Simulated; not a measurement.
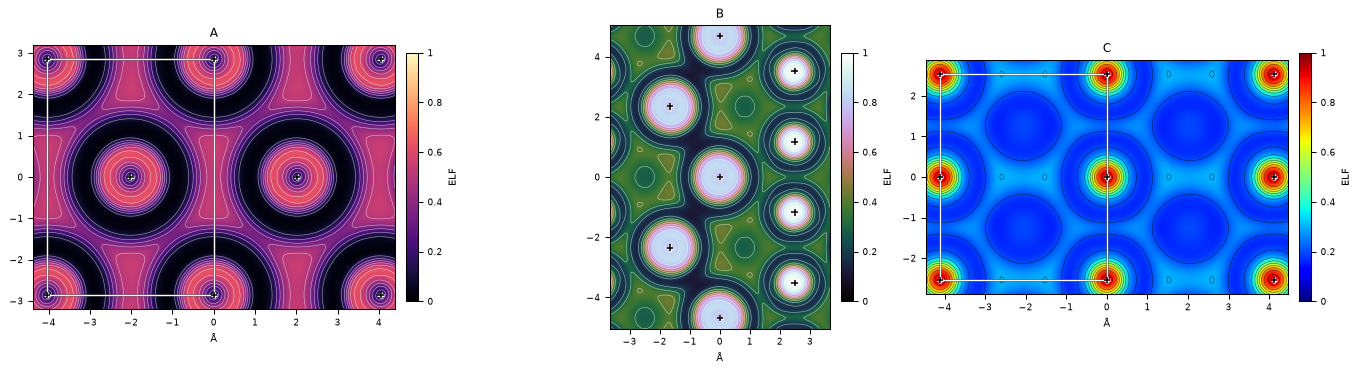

The ELF of 3 systems, each on a plane through atoms (crosses mark nuclei in the plane).

The calculation used DFT PBEsol, scalar-relativistic, plane waves, PAW.

System 1: HfCo2, the (110) plane of the conventional cell. Space group Fd-3m; changed on purpose from its base cell (volume × 0.94); computed pressure about 15 GPa in this cell; the program warned that a starting moment wasn't kept; spin-polarised, but the moments vanished.

System 2: Cu, the (110) plane of the conventional cell. Space group Cmcm; a structure from a database of computed crystals, not necessarily the ambient phase; changed on purpose from its base cell (strain +0.0250 x Voigt [1, 0, 0, 0, 0, 0], atoms carried along); computed pressure about −4 GPa in this cell; computed without spin polarisation.

System 3: Na, the (101̄) plane of the conventional cell. Space group Im-3m; changed on purpose from its base cell (volume × 0.91); computed without spin polarisation.

```
CELL_PARAMETERS angstrom
4.04014 0.00000 0.00000
0.00000 4.04014 0.00000
0.00000 0.00000 4.04014
ATOMIC_POSITIONS crystal
Na 0.00000 0.00000 0.00000
Na 0.50000 0.50000 0.50000
```

Question: Match each panel to its system.

Answer: Panel A is system 3, Na: the plane holds Na. Na–Na (3.50 Å): the ELF is about 0.35 at the midpoint. Panel B is system 1, HfCo2: the plane holds Hf and Co. Co–Co (2.34 Å): the ELF is about 0.30 at the midpoint: no localised pair shows between them. Panel C is system 2, Cu: the plane holds Cu. Cu–Cu (2.54 Å): the ELF is about 0.20 at the midpoint: no shared electron pair shows on this line.

Run times: 3 timed runs behind this (PBEsol single point) took 2.2 s to 2.8 min of wall time each, on one thread of Arm Neoverse V1. Launch command: `dft run input.yaml --threads 1 --pin off --max-ram 2560MiB --backend cpu --events-out ev --progress --plain --runs-dir out`. The hosts were shared, so the times are rough. The program was a development build.
